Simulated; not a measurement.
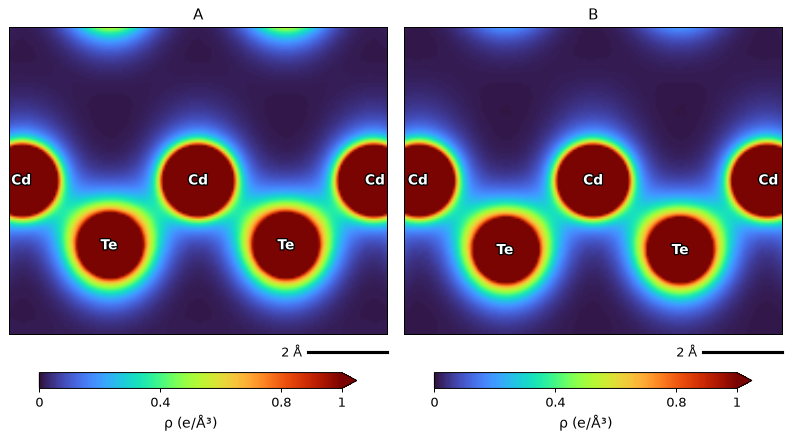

CdTe. The valence pseudo-density of two cells that differ in size and shape, on the (101̄) plane of each (indices in the axes of the calculation cell), at one length scale and on one colour scale; one has 32.9 and the other 34.7 Å³ an atom.

These are results of DFT LDA, scalar-relativistic, plane waves, PAW, not measurements.

The density is the valence pseudo-density of a PAW calculation; it isn't the true density close to the nuclei.

The larger cell:

```cif
data_structure
_symmetry_space_group_name_H-M 'P 1'
_symmetry_Int_Tables_number 1
_cell_length_a 4.7225
_cell_length_b 4.4300
_cell_length_c 4.7225
_cell_angle_alpha 62.029
_cell_angle_beta 55.943
_cell_angle_gamma 62.029
_cell_volume 69.36
loop_
_atom_site_label
_atom_site_type_symbol
_atom_site_fract_x
_atom_site_fract_y
_atom_site_fract_z
_atom_site_occupancy
Cd1 Cd 0.00000 0.00000 0.00000 1
Te1 Te 0.75000 0.75000 0.75000 1
```

The smaller cell: a = 4.565 Å, b = 4.472 Å, c = 4.565 Å, α = 60.67°, β = 58.66°, γ = 60.67°.

### Which panel shows the smaller cell, and what does the compression change?

Panel A is the smaller cell, by 5 % in volume. From the larger cell to the smaller, the shortest Cd–Te contact goes from 2.83 to 2.78 Å, and the density at its midpoint from 0.34 to 0.37 e/Å³; the pressure goes from −2.3 to −0.1 GPa.

Of two timed runs behind this (LDA single point; inputs of 2 atoms), the shorter took 18 s of wall time and the longer 19 s, on one thread of Arm Neoverse N1. Launch command: `dft run input.yaml --threads 1 --pin off --max-ram 2048MiB --backend cpu --events-out ev --progress --plain --runs-dir out`. The hosts were shared, and the program was a development build.
